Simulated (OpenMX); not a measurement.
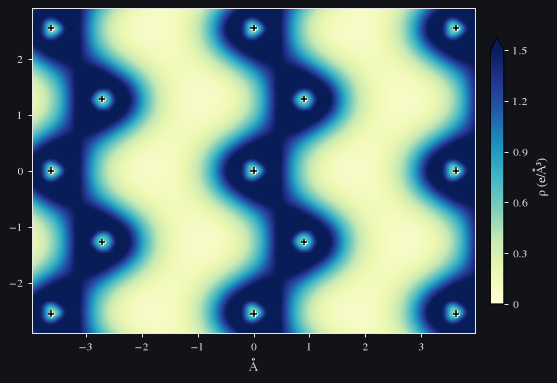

The valence electron density on a plane through atoms (crosses mark nuclei in the plane).

The calculation used OpenMX 3.8.5, Kohn-Sham DFT of a periodic cell, PBE, spin-orbit coupling, OpenMX 2013 PBE set.

Candidates:
A. C, a = 3.61 Å, b = 3.61 Å, c = 3.61 Å, α = 90.00°, β = 90.00°, γ = 90.00°. Space group Fd-3m.
B. Mo, a = 3.41 Å, b = 3.41 Å, c = 3.41 Å, α = 90.00°, β = 90.00°, γ = 90.00°. Space group Im-3m; a cell that goes back to a database of computed crystals (as listed there, or changed since), not necessarily the ambient phase.

Q: Which candidate gave the map?

A: Candidate A: C on the (011) plane of the conventional cell, which holds C. C–C (1.56 Å): the density is about 1.5 e/Å³ at the midpoint.

Timing: of two timed runs behind this, the shorter took 1.9 min of wall time and the longer 9.5 min, on one thread of Arm Neoverse V1 or Arm Neoverse V2. Launch command of the longer: `openmx C.dat -nt 1 > C.std`. The hosts were shared with other jobs.
